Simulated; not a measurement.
Input file:

```
crystal:
  lattice:
    - [0.0, 3.7955, 3.7955]
    - [3.7955, 0.0, 3.7955]
    - [3.7955, 3.7955, 0.0]
  atoms:
    - { symbol: Hf, position: [0.5, 0.5, 0.5] }
    - { symbol: Hf, position: [0.75, 0.75, 0.75] }
    - { symbol: W, position: [0.125, 0.125, 0.125] }
    - { symbol: W, position: [0.625, 0.125, 0.125] }
    - { symbol: W, position: [0.125, 0.125, 0.625] }
    - { symbol: W, position: [0.125, 0.625, 0.125] }
basis:
  ecutwfc: 500
kpoints:
  mp_grid: { grid: [8, 8, 8] }
hamiltonian:
  xc: r2scan
scf:
  occupations: { method: gaussian, width: 0.1 }
output:
  forces: true
  stress: true
  eigenvalues: true
  write_density: true
  write_potential: true
  elf: true
  volumetric_format: npy
relax:
  adjacent_minimum: "off"
  f_tol: 0.005
  max_steps: 80
  cell: { stress_tol: 0.05 }
```

Run with:

```sh
dft run input.yaml --threads 1 --pin off --max-ram 2560MiB --backend cpu --events-out ev --progress --plain --runs-dir out
```

Below, planes, directions and counts refer to the conventional cell (a = 7.59 Å, b = 7.59 Å, c = 7.59 Å, α = 90.00°, β = 90.00°, γ = 90.00°).

Space group Fd-3m.

Method: DFT r2SCAN, scalar-relativistic, plane waves, PAW.

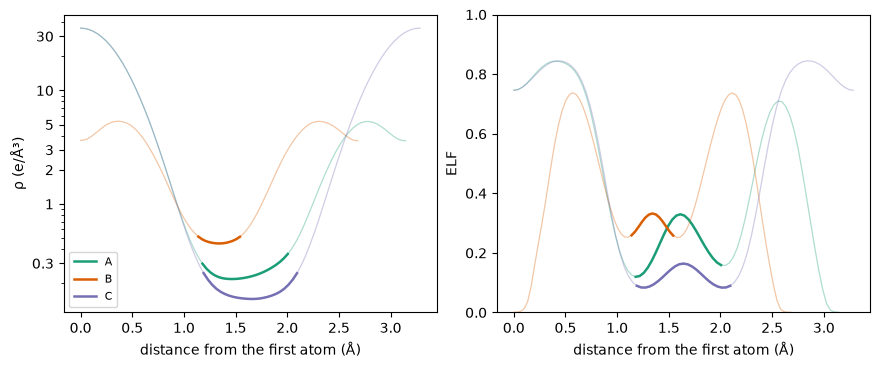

HfW₂. Valence charge density (pseudo) and ELF along straight lines between neighbouring atoms. Thin, pale parts lie inside the atomic spheres.

Core electrons are frozen (PAW), and the valence fields are smoothed inside the atomic spheres.

### Which curve belongs to which contact (Hf–Hf, Hf–W and W–W)? The first atom named is at distance zero.

Curve A: Hf–W (3.14 Å): ρ is about 0.22 e/Å³ halfway; the ELF is about 0.35 at the midpoint. Curve B: W–W (2.68 Å): the density is about 0.45 e/Å³ at the midpoint; the ELF is about 0.35 at the midpoint. Curve C: Hf–Hf (3.28 Å): ρ is about 0.15 e/Å³ halfway; the ELF is about 0.15 at the midpoint; no shared electron pair shows on this line.

Cost: a run of the r2SCAN cell relaxation behind this (6 atoms in its input) took 2.3 min of wall time on one thread of Arm Neoverse V1, with a peak memory of 0.78 GiB. The host was shared, and the program was a development build.
